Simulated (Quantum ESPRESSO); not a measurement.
# HgF2 (Fm-3m) in Quantum ESPRESSO: equation of state

Aim: energy against volume of HgF2 in PBE, for its equilibrium volume and stiffness.

Everything below comes from runs of Quantum ESPRESSO 7.5. Logs are shortened: lines on timing, memory, paths and dates and some standing lists are left out, and cuts for length are marked.

**1. Starting point**

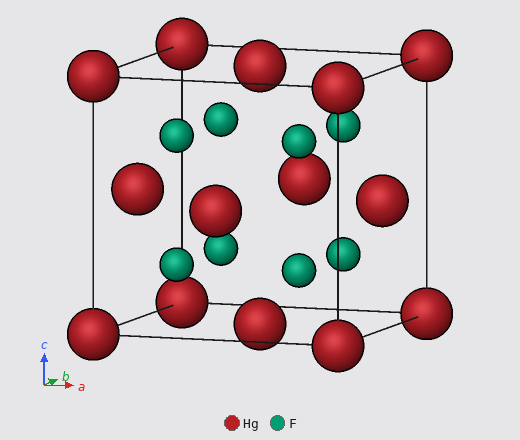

The structure, seen slightly off an axis (mercury red, fluorine teal).

**2. Single point, PBE, 13.32 Å³/atom**

Contents of pw.in:

```
&CONTROL
  calculation = 'scf'
  prefix = 'pwscf'
  outdir = './tmp'
  pseudo_dir = './pseudo'
  tprnfor = .true.
  tstress = .true.
  disk_io = 'nowf'
/
&SYSTEM
  ibrav = 0
  nat = 3
  ntyp = 2
  ecutwfc = 60
  ecutrho = 440
  nbnd = 25
  occupations = 'smearing'
  smearing = 'fd'
  degauss = 0.00367493
/
&ELECTRONS
  conv_thr = 6d-10
  electron_maxstep = 120
  mixing_beta = 0.5
/
ATOMIC_SPECIES
Hg   200.5920 Hg_ONCV_PBE-1.0.oncvpsp.upf
F     18.9984 f_pbe_v1.4.uspp.F.UPF
CELL_PARAMETERS angstrom
   0.0000000000    2.7134535211    2.7134535211
   2.7134535211    0.0000000000    2.7134535211
   2.7134535211    2.7134535211    0.0000000000
ATOMIC_POSITIONS crystal
Hg     0.0000000000    0.0000000000    0.0000000000
F      0.7500000000    0.7500000000    0.7500000000
F      0.2500000000    0.2500000000    0.2500000000
K_POINTS automatic
8 8 8 0 0 0
```

Potentials or basis: SSSP 1.3 efficiency PBE.

Started as:

```bash
> OMP_NUM_THREADS=1 pw.x -in pw.in > pw.out
```

pw.out:

```text
This program is part of the open-source Quantum ESPRESSO suite
     for quantum simulation of materials; please cite
[... 9 lines left out ...]
     --------------------
     sticks:   dense  smooth     PW     G-vecs:    dense   smooth      PW
     Sum        1597     859    253                42087    16865    2741

     Using Slab Decomposition

     bravais-lattice index     =            0
     lattice parameter (alat)  =       7.2516  a.u.
     unit-cell volume          =     269.6459 (a.u.)^3
     number of atoms/cell      =            3
     number of atomic types    =            2
     number of electrons       =        34.00
     number of Kohn-Sham states=           25
     kinetic-energy cutoff     =      60.0000  Ry
     charge density cutoff     =     440.0000  Ry
     scf convergence threshold =      6.0E-10
     mixing beta               =       0.5000
     number of iterations used =            8  plain     mixing
     Exchange-correlation=  SLA  PW   PBX  PBC
                           (   1   4   3   4   0   0   0)

     celldm(1)=   7.251640  celldm(2)=   0.000000  celldm(3)=   0.000000
     celldm(4)=   0.000000  celldm(5)=   0.000000  celldm(6)=   0.000000

     crystal axes: (cart. coord. in units of alat)
               a(1) = (   0.000000   0.707107   0.707107 )
               a(2) = (   0.707107   0.000000   0.707107 )
               a(3) = (   0.707107   0.707107   0.000000 )

     reciprocal axes: (cart. coord. in units 2 pi/alat)
               b(1) = ( -0.707107  0.707107  0.707107 )
               b(2) = (  0.707107 -0.707107  0.707107 )
               b(3) = (  0.707107  0.707107 -0.707107 )

     PseudoPot. # 1 for Hg read from file:
     Hg_ONCV_PBE-1.0.oncvpsp.upf
     Pseudo is Norm-conserving, Zval = 20.0
     Generated using ONCVPSP code by D. R. Hamann
     Using radial grid of 1262 points,  8 beta functions with:
                l(1) =   0
                l(2) =   0
                l(3) =   1
                l(4) =   1
                l(5) =   2
                l(6) =   2
                l(7) =   3
                l(8) =   3

     PseudoPot. # 2 for F  read from file:
     f_pbe_v1.4.uspp.F.UPF
     Pseudo is Ultrasoft, Zval =  7.0
     Generated by new atomic code, or converted to UPF format
     Using radial grid of  799 points,  4 beta functions with:
                l(1) =   0
                l(2) =   0
                l(3) =   1
                l(4) =   1
     Q(r) pseudized with  8 coefficients,  rinner =    0.950   0.950   0.950

     atomic species   valence    mass     pseudopotential
     Hg               20.00   200.59200     Hg( 1.00)
     F                 7.00    18.99840     F ( 1.00)

     48 Sym. Ops., with inversion, found

   Cartesian axes

     site n.     atom                  positions (alat units)
         1        Hg     tau(   1) = (   0.0000000   0.0000000   0.0000000  )
         2        F      tau(   2) = (   1.0606602   1.0606602   1.0606602  )
         3        F      tau(   3) = (   0.3535534   0.3535534   0.3535534  )

     number of k points=    29  Fermi-Dirac smearing, width (Ry)=  0.0037
                       cart. coord. in units 2pi/alat
        k(    1) = (   0.0000000   0.0000000   0.0000000), wk =   0.0039062
        k(    2) = (   0.0883883   0.0883883  -0.0883883), wk =   0.0312500
        k(    3) = (   0.1767767   0.1767767  -0.1767767), wk =   0.0312500
        k(    4) = (   0.2651650   0.2651650  -0.2651650), wk =   0.0312500
        k(    5) = (  -0.3535534  -0.3535534   0.3535534), wk =   0.0156250
        k(    6) = (   0.1767767   0.0000000   0.0000000), wk =   0.0234375
[... 21 lines left out ...]
        k(   28) = (  -0.7071068   0.1767767  -0.0000000), wk =   0.0468750
        k(   29) = (  -0.7071068   0.3535534   0.0000000), wk =   0.0234375

     Dense  grid:    42087 G-vectors     FFT dimensions: (  50,  50,  50)

     Smooth grid:    16865 G-vectors     FFT dimensions: (  36,  36,  36)

     Initial potential from superposition of free atoms

     starting charge      33.9999, renormalised to      34.0000
     Starting wfcs are   18 randomized atomic wfcs +    7 random wfcs

     Self-consistent Calculation

     iteration #  1     ecut=    60.00 Ry     beta= 0.50
     Davidson diagonalization with overlap
     ethr =  1.00E-02,  avg # of iterations =  6.4

     total energy              =    -407.21044467 Ry
     estimated scf accuracy    <       0.41011804 Ry

     iteration #  2     ecut=    60.00 Ry     beta= 0.50
     Davidson diagonalization with overlap
     ethr =  1.21E-03,  avg # of iterations =  2.1
[... 43 lines left out ...]
     total energy              =    -407.35468757 Ry
     estimated scf accuracy    <       0.00000001 Ry

     iteration #  9     ecut=    60.00 Ry     beta= 0.50
     Davidson diagonalization with overlap
     ethr =  3.66E-11,  avg # of iterations =  2.0

     End of self-consistent calculation

          k = 0.0000 0.0000 0.0000 (  2085 PWs)   bands (ev):

  -103.4597 -51.8283 -51.8283 -51.8283 -13.4906 -12.4111   2.4940   2.4940
     2.4940   4.7120   4.7120   6.3087   6.3087   6.3087   8.1346   8.1346
     8.1346   9.0560  20.0681  20.0681  20.0681  24.0214  28.3069  28.3069
    30.8634

          k = 0.0884 0.0884-0.0884 (  2112 PWs)   bands (ev):

  -103.4597 -51.8288 -51.8284 -51.8284 -13.4389 -12.4541   2.5730   2.5730
     2.6998   4.6451   4.6451   5.7653   6.2981   6.2981   7.8875   8.0813
     8.0813   9.7618  19.1238  20.3026  20.3026  25.3513  27.6945  27.6945
    30.1520
[... 15 lines left out ...]
          k =-0.3536-0.3536 0.3536 (  2120 PWs)   bands (ev):

  -103.4597 -51.8315 -51.8288 -51.8288 -12.9645 -12.8656   3.0011   3.0011
     4.0915   4.8272   4.8272   5.0620   5.1829   5.4811   5.4811   7.9949
     7.9949  12.9891  16.4050  21.8634  21.8634  25.8828  26.2367  26.2367
    28.4842

          k = 0.1768 0.0000 0.0000 (  2105 PWs)   bands (ev):

  -103.4597 -51.8288 -51.8285 -51.8285 -13.4227 -12.4669   2.5995   2.5995
     2.7765   4.4200   4.7404   5.8062   6.2267   6.2267   7.9912   7.9912
     8.0282   9.9175  18.9701  20.3184  20.3184  25.5169  27.1405  28.2273
    30.6564

          k = 0.2652 0.0884-0.0884 (  2106 PWs)   bands (ev):

  -103.4597 -51.8296 -51.8287 -51.8286 -13.3164 -12.5529   2.7625   2.7704
     3.2267   4.0753   4.7410   5.2569   6.0471   6.1957   7.5426   7.8994
     7.9500  10.9578  18.0254  20.6917  20.7193  25.1712  27.7175  28.1020
    29.8541
[... 22 lines left out ...]
          k =-0.0884-0.2652 0.2652 (  2111 PWs)   bands (ev):

  -103.4597 -51.8303 -51.8290 -51.8286 -13.2102 -12.6413   2.8357   2.9463
     3.6883   4.3015   4.3472   4.8515   5.8626   6.1798   7.0037   7.7346
     7.9927  11.8170  17.4862  20.6412  21.3844  25.5442  26.1781  28.4184
    29.3317

          k = 0.0000-0.1768 0.1768 (  2111 PWs)   bands (ev):

  -103.4597 -51.8293 -51.8287 -51.8284 -13.3595 -12.5192   2.6723   2.7107
     3.0339   4.4431   4.6084   5.2870   6.1428   6.3233   7.7242   7.7685
     8.0635  10.5895  18.3563  20.4099  20.7193  26.2685  26.7696  27.7089
    30.3187

          k = 0.3536 0.0000 0.0000 (  2085 PWs)   bands (ev):

  -103.4597 -51.8299 -51.8289 -51.8289 -13.2535 -12.5978   2.9208   2.9208
     3.4862   3.5349   4.8098   5.4634   5.8373   5.8373   7.6985   7.8014
     7.8014  11.4527  17.6558  20.8706  20.8706  23.6357  28.0319  29.2928
    30.1378

          k = 0.4419 0.0884-0.0884 (  2108 PWs)   bands (ev):

  -103.4597 -51.8306 -51.8292 -51.8291 -13.1360 -12.6877   3.0013   3.1560
     3.2664   4.1088   4.8469   5.0089   5.4742   5.7938   7.3102   7.6671
     7.8027  12.3949  17.2591  20.8428  21.2371  22.6822  27.7742  28.7636
    30.0999
[... 8 lines left out ...]
          k =-0.0884-0.4419 0.4419 (  2122 PWs)   bands (ev):

  -103.4597 -51.8309 -51.8300 -51.8290 -12.9377 -12.8638   2.9411   3.4324
     3.5657   4.2251   4.5244   4.9615   5.7119   5.7470   6.3796   7.4063
     7.8715  13.3174  17.4579  19.5496  21.9144  23.1261  26.8976  28.6779
    28.9279

          k = 0.0000-0.3536 0.3536 (  2119 PWs)   bands (ev):

  -103.4597 -51.8306 -51.8297 -51.8288 -13.0761 -12.7469   2.9232   3.2499
     3.8698   4.1090   4.2798   4.8400   5.6268   6.0440   6.8885   7.3647
     7.9177  12.7059  17.4590  19.9205  21.8438  24.1680  26.1545  28.9527
    29.4414

          k = 0.5303-0.0000 0.0000 (  2104 PWs)   bands (ev):

  -103.4597 -51.8311 -51.8293 -51.8293 -13.0765 -12.7237   2.6016   3.4570
     3.4570   4.5093   4.8802   5.0951   5.0951   5.3696   7.1585   7.7867
     7.7867  12.9401  17.0068  21.0871  21.3489  21.3489  27.8310  28.1061
    30.2668

          k =-0.0884-0.6187 0.6187 (  2125 PWs)   bands (ev):

  -103.4597 -51.8313 -51.8297 -51.8294 -13.0030 -12.7800   2.4468   3.7389
     3.7709   4.4252   4.5370   5.0369   5.0970   5.5587   6.8411   7.6148
     7.8095  13.4930  17.1887  19.7720  21.5532  21.7312  27.8569  27.9589
    29.6011

          k = 0.0000-0.5303 0.5303 (  2129 PWs)   bands (ev):

  -103.4597 -51.8310 -51.8302 -51.8293 -12.9338 -12.8492   2.6341   3.6917
     3.8047   4.1389   4.3010   5.0811   5.4192   6.0517   6.4216   7.3270
     7.8257  13.6101  18.0678  18.5916  21.7694  22.1788  28.2268  28.2413
    28.2605

          k =-0.7071 0.0000 0.0000 (  2100 PWs)   bands (ev):

  -103.4597 -51.8315 -51.8295 -51.8295 -13.0006 -12.7745   2.2635   4.0346
     4.0346   4.4103   4.4103   4.9097   5.1016   5.3424   6.7481   7.8119
     7.8119  13.6605  16.9547  19.8126  21.5251  21.5251  27.6471  27.7460
    30.0818

          k = 0.3536 0.1768 0.0000 (  2111 PWs)   bands (ev):

  -103.4597 -51.8302 -51.8291 -51.8288 -13.2024 -12.6422   2.8957   3.0109
     3.6697   3.7492   4.7514   4.9174   5.7838   6.0918   7.4331   7.5110
     7.9220  11.8770  17.5456  20.5781  21.2215  24.1218  27.2214  29.5053
    29.5857

          k =-0.2652-0.4419 0.6187 (  2115 PWs)   bands (ev):

  -103.4597 -51.8309 -51.8295 -51.8290 -13.0546 -12.7625   3.0014   3.2329
     3.5213   4.4026   4.4541   4.8653   5.4991   5.9161   6.7666   7.5003
     7.8926  12.8527  17.2635  20.3558  21.4216  23.6879  26.7138  28.9916
    29.2570
[... 15 lines left out ...]
          k =-0.0884-0.4419 0.6187 (  2126 PWs)   bands (ev):

  -103.4597 -51.8309 -51.8301 -51.8294 -12.9397 -12.8464   2.8042   3.3776
     3.7366   4.2193   4.3963   5.0270   5.6282   5.9094   6.5993   7.1424
     7.8642  13.5474  17.8388  19.3424  20.5496  23.2957  27.2654  28.3560
    28.4622

          k = 0.0000-0.3536 0.5303 (  2128 PWs)   bands (ev):

  -103.4597 -51.8307 -51.8303 -51.8292 -12.9452 -12.8484   3.0242   3.2402
     3.6180   4.1645   4.4833   4.9758   5.8068   5.8239   6.5874   7.1361
     7.8708  13.4131  17.8507  19.2948  20.8942  23.6434  26.6761  28.6183
    28.6391

          k =-0.7071 0.1768-0.0000 (  2128 PWs)   bands (ev):

  -103.4597 -51.8313 -51.8298 -51.8295 -12.9685 -12.8086   2.4649   3.8270
     4.0428   4.0518   4.2616   5.0272   5.5356   5.6074   6.7024   7.3749
     7.8515  13.6719  17.5669  19.3395  20.6864  22.5947  27.9707  27.9725
    28.5433

          k =-0.7071 0.3536 0.0000 (  2148 PWs)   bands (ev):

  -103.4597 -51.8305 -51.8305 -51.8295 -12.8896 -12.8896   2.9525   3.1191
     4.0512   4.1171   4.1171   5.0494   5.8059   6.4317   6.4317   6.6594
     7.8882  13.6836  19.0368  19.0368  19.0474  23.8821  26.8609  28.2368
    28.2368

     the Fermi energy is     8.6714 ev

!    total energy              =    -407.35468757 Ry
     estimated scf accuracy    <          4.4E-10 Ry
     smearing contrib. (-TS)   =      -0.00000015 Ry
     internal energy E=F+TS    =    -407.35468742 Ry

     The total energy is F=E-TS. E is the sum of the following terms:
     one-electron contribution =    -195.28778841 Ry
     hartree contribution      =     111.09837722 Ry
     xc contribution           =     -46.32106401 Ry
     ewald contribution        =    -276.84421223 Ry

     convergence has been achieved in   9 iterations

     Forces acting on atoms (cartesian axes, Ry/au):

     atom    1 type  1   force =     0.00000000   -0.00000000   -0.00000000
     atom    2 type  2   force =    -0.00000000   -0.00000000   -0.00000000
     atom    3 type  2   force =     0.00000000    0.00000000    0.00000000

     Total force =     0.000000     Total SCF correction =     0.000000

     Computing stress (Cartesian axis) and pressure

          total   stress  (Ry/bohr**3)                   (kbar)     P=      131.53
   0.00089413   0.00000000   0.00000000          131.53        0.00        0.00
   0.00000000   0.00089413  -0.00000000            0.00      131.53       -0.00
   0.00000000   0.00000000   0.00089413            0.00        0.00      131.53

=------------------------------------------------------------------------------=
   JOB DONE.
=------------------------------------------------------------------------------=
```

It took 28 s on 1 thread of Arm Neoverse V1, shared host; peak memory 0.12 GiB.

What came out:

- Free energy: -5542.3429 eV
- Pressure: 13.2 GPa
- Band gap on the k mesh: 0.92 eV, direct

Caveat: spin-orbit coupling is left out, which moves the levels of the heavy elements.

**3. Single point, PBE, 13.60 Å³/atom**

Changes to pw.in since step 2:

```diff
@@ -29,5 +29,5 @@
 CELL_PARAMETERS angstrom
-   0.0000000000    2.7134535211    2.7134535211
-   2.7134535211    0.0000000000    2.7134535211
-   2.7134535211    2.7134535211    0.0000000000
+   0.0000000000    2.7325629784    2.7325629784
+   2.7325629784    0.0000000000    2.7325629784
+   2.7325629784    2.7325629784    0.0000000000
 ATOMIC_POSITIONS crystal
```

Potentials or basis: SSSP 1.3 efficiency PBE.

Started as:

```bash
> OMP_NUM_THREADS=1 pw.x -in pw.in > pw.out
```

Wall time 31 s (1 thread of Arm Neoverse V1, shared host); peak memory 0.13 GiB.

It converged, with:

| Quantity | Value |
| --- | --- |
| Free energy | -5542.4050 eV |
| Pressure | 10.2 GPa |
| Band gap on the k mesh | 0.92 eV, direct |

Caveat: spin-orbit coupling is left out, which moves the levels of the heavy elements.

**4. Single point, PBE, 13.89 Å³/atom**

Changes to pw.in since step 3:

```diff
@@ -29,5 +29,5 @@
 CELL_PARAMETERS angstrom
-   0.0000000000    2.7325629784    2.7325629784
-   2.7325629784    0.0000000000    2.7325629784
-   2.7325629784    2.7325629784    0.0000000000
+   0.0000000000    2.7514088358    2.7514088358
+   2.7514088358    0.0000000000    2.7514088358
+   2.7514088358    2.7514088358    0.0000000000
 ATOMIC_POSITIONS crystal
```

Started as:

```bash
> OMP_NUM_THREADS=1 pw.x -in pw.in > pw.out
```

Run time: 31 s. Hardware: 1 thread of Arm Neoverse V1, shared host; peak memory 0.13 GiB.

Results (log left out):

```
Free energy            : -5542.4522 eV
Pressure               : 7.5 GPa
Band gap on the k mesh : 0.92 eV, direct
```

Caveat: spin-orbit coupling is left out, which moves the levels of the heavy elements.

**5. Single point, PBE, 14.17 Å³/atom**

Changes to pw.in since step 4:

```diff
@@ -29,5 +29,5 @@
 CELL_PARAMETERS angstrom
-   0.0000000000    2.7514088358    2.7514088358
-   2.7514088358    0.0000000000    2.7514088358
-   2.7514088358    2.7514088358    0.0000000000
+   0.0000000000    2.7700000000    2.7700000000
+   2.7700000000    0.0000000000    2.7700000000
+   2.7700000000    2.7700000000    0.0000000000
 ATOMIC_POSITIONS crystal
```

Started as:

```bash
> OMP_NUM_THREADS=1 pw.x -in pw.in > pw.out
```

Run time: 32 s. Hardware: 1 thread of Arm Neoverse V1, shared host; peak memory 0.13 GiB.

Results (log left out):

| Item | Value |
| --- | --- |
| Free energy | -5542.4861 eV |
| Pressure | 5.2 GPa |
| Band gap on the k mesh | 0.92 eV, direct |

Caveat: spin-orbit coupling is left out, which moves the levels of the heavy elements.

**6. Single point, PBE, 14.45 Å³/atom**

Changes to pw.in since step 5:

```diff
@@ -29,5 +29,5 @@
 CELL_PARAMETERS angstrom
-   0.0000000000    2.7700000000    2.7700000000
-   2.7700000000    0.0000000000    2.7700000000
-   2.7700000000    2.7700000000    0.0000000000
+   0.0000000000    2.7883449055    2.7883449055
+   2.7883449055    0.0000000000    2.7883449055
+   2.7883449055    2.7883449055    0.0000000000
 ATOMIC_POSITIONS crystal
```

Potentials or basis: SSSP 1.3 efficiency PBE.

Started as:

```bash
> OMP_NUM_THREADS=1 pw.x -in pw.in > pw.out
```

It took 39 s on 1 thread of Arm Neoverse V1, shared host; peak memory 0.13 GiB.

The run converged. Its results:

```yaml
Free_energy: -5542.5081 eV
Pressure: 3.0 GPa
Band_gap_on_the_k_mesh: 0.92 eV, direct
```

Caveat: spin-orbit coupling is left out, which moves the levels of the heavy elements.

**7. Single point, PBE, 14.74 Å³/atom**

Changes to pw.in since step 6:

```diff
@@ -29,5 +29,5 @@
 CELL_PARAMETERS angstrom
-   0.0000000000    2.7883449055    2.7883449055
-   2.7883449055    0.0000000000    2.7883449055
-   2.7883449055    2.7883449055    0.0000000000
+   0.0000000000    2.8064515486    2.8064515486
+   2.8064515486    0.0000000000    2.8064515486
+   2.8064515486    2.8064515486    0.0000000000
 ATOMIC_POSITIONS crystal
```

Started as:

```bash
> OMP_NUM_THREADS=1 pw.x -in pw.in > pw.out
```

Wall time 35 s (1 thread of Arm Neoverse V1, shared host); peak memory 0.13 GiB.

The run converged. Its results:

```yaml
Free_energy: -5542.5195 eV
Pressure: 1.2 GPa
Band_gap_on_the_k_mesh: 0.92 eV, direct
```

Caveat: spin-orbit coupling is left out, which moves the levels of the heavy elements.

(Part 1 of 2 ends here.)
